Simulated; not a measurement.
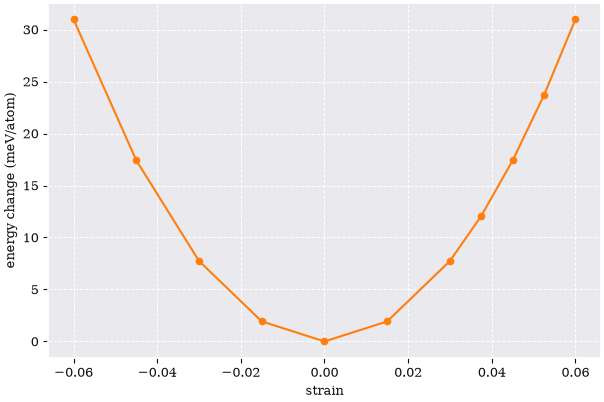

Computed with an electronic-structure code: homogeneous strain of a crystal along one Voigt pattern with engineering shear, fractional coordinates fixed, by plane-wave density functional theory with PAW datasets, free energies less that of the undisturbed cell; scalar-relativistic. Level: PBEsol, no spin polarisation.

- wave cutoff: 420 eV
- k mesh: 10×10×8
- occupations: Gaussian
- smearing width: 0.15 eV
- k shift: (0, 0, 0) (mesh steps)
- start: relaxed
- strain pattern: (0, 0, 0, 1, 0, 0) (xx yy zz yz xz xy with engineering shear)

Structure:
```xyz
10
Lattice="2.4890 -4.2829 0.0009 2.4890 4.2829 0.0009 -1.6744 0.0000 5.0449" Properties=species:S:1:pos:R:3 pbc="T T T"
W     1.6662    2.8408    0.0427
W    -0.0390    0.0000    4.9648
W     1.6662   -2.8408    0.0427
W     1.6548    0.0000    2.6399
N     3.2665    0.0000    3.7827
N     0.8416    1.4392    3.7700
N     0.8416   -1.4392    3.7700
N     2.4569    1.3559    1.2660
N     0.0547    0.0000    1.2762
N     2.4569   -1.3559    1.2660
```

Energy change against strain for W₂N₃, space group Cm (No. 8).

The points at strain −0.045, −0.015, 0.03 and 0.06 follow from computed ones by symmetry.

The energy rises on both sides of the starting structure, which is therefore the lowest of these points. The energy change is 30.98 meV/atom at strain −0.0600 and 30.98 meV/atom at 0.0600; the lowest computed point is at strain 0.0000 (0.00 meV/atom), in a single well. The slope of stress against strain at the start, which at zero pressure is the clamped-ion constant C44, is 256 GPa. The tensile stress at start is 0 GPa.

Time and hardware: 7 of the runs behind this (PBEsol single point; inputs of 10 atoms) took 87 s to 1.8 min of wall time each (median 1.8 min), on 2 threads of Intel Xeon Platinum 8259CL (Skylake/Cascade Lake). Launch command: `dft run input.yaml --threads 2 --pin off --max-ram 5120MiB --backend cpu --events-out ev --progress --plain --runs-dir out`. The hosts were shared, and the program was a development build.
